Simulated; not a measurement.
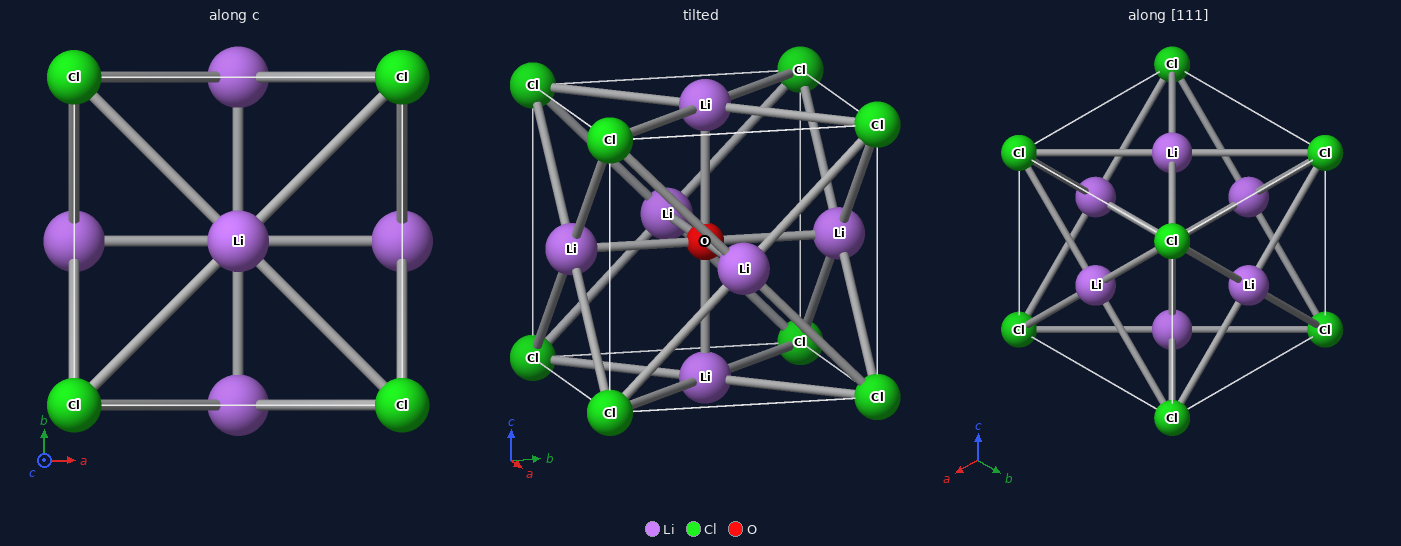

Shown here is a ball-and-stick view of the crystal, taken along the c axis, slightly off an axis and along [111]. Atoms at the boundary of the conventional unit cell (the box) are drawn once for each face, edge or corner they touch.

Bonding distances used: Cl–Li up to 2.99 Å, Li–O up to 2.45 Å (cut-off distances).

### Count the atoms and give the formula.

Li3ClO. The cell holds 3 Li, 1 Cl, 1 O, counting shared atoms by their share.

### Identify the Bravais lattice.

Primitive cubic.

### What is the Hermann-Mauguin symbol of the space group?

Pm-3m (No. 221), with Li on 3c, Cl on 1a and O on 1b.

### Identify the structure type.

Cubic antiperovskite.

### How do the bonded atoms link up through the crystal?

The bonds build a three-dimensional framework.

Provenance: a structure listed in the Materials Project. A relaxation with the program, DFT, PBE, plane waves, PAW gave the geometry drawn.

Run time: the PBE relaxation behind this (5 atoms in its input) took 2 s of wall time on 4 threads of Intel Xeon Platinum 8375C (Ice Lake), with a peak memory of 0.38 GiB. The host was shared with other jobs. The program was a development build.
